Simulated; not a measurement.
System: BaH₂, space group P6_3/mmc (No. 194).

Structure:
```yaml
crystal:
  lattice:
    - [4.43652, 0.00000, 0.00000]
    - [-2.21826, 3.84214, 0.00000]
    - [0.00000, 0.00000, 6.00265]
  atoms:
    - { symbol: Ba, position: [0.66667, 0.33333, 0.75000] }
    - { symbol: Ba, position: [0.33333, 0.66667, 0.25000] }
    - { symbol: H, position: [0.33333, 0.66667, 0.75000] }
    - { symbol: H, position: [0.66667, 0.33333, 0.25000] }
    - { symbol: H, position: [0.00000, 0.00000, 0.50000] }
    - { symbol: H, position: [0.00000, 0.00000, 0.00000] }
```

Computed with an electronic-structure code: Born effective charges by linear response at the zone centre, in units of the proton charge, Cartesian axes of the given cell; DFT, PBE, plane waves, PAW. Level: PBE, no spin polarisation.

```tsv
setting	value
periodic directions	3
potentials	PAW
wave cutoff	420 eV
k mesh	6×6×4
```

What does the calculation give for the mean Born effective charge of each atom? The cases: Ba 1; Ba 2; H 1; H 2; H 3; H 4.

Ba 1 and Ba 2 share the largest size, 2.29 e, and the charges add up to 0.00 e. H 3 and H 4 are equally anisotropic; for H 3: its diagonal components run from −1.27 to −0.93 e. The Born charge xx, in e, is 2.395 for Ba 1, 2.395 for Ba 2, −1.120 for H 1, −1.120 for H 2, −1.275 for H 3 and −1.275 for H 4. The Born charge zz, in e, is 2.082 for Ba 1, 2.082 for Ba 2, −1.149 for H 1, −1.149 for H 2, −0.933 for H 3 and −0.933 for H 4.

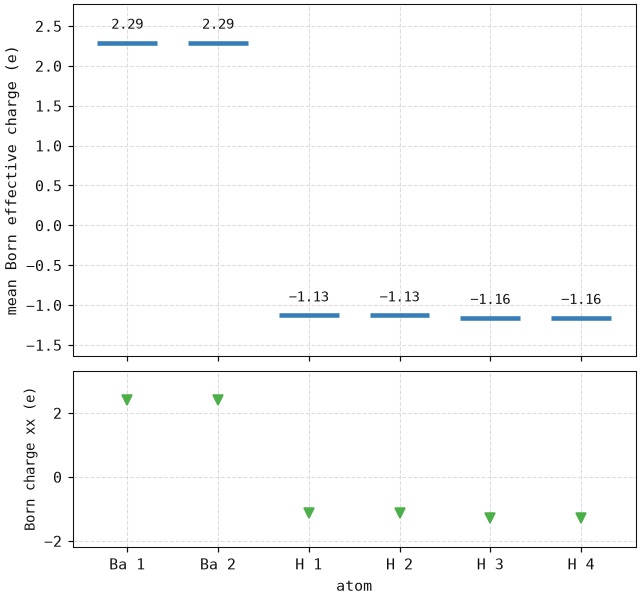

The run behind this (6 atoms in its input) took 22 s (wall time) on 4 threads of Arm Neoverse V2, with a peak memory of 0.39 GiB. Command: `dft run input.yaml --threads 4 --pin off --max-ram 5529MiB --backend cpu --events-out ev --progress --plain --runs-dir out`. The host was shared, so the time is rough. The program was a development build.
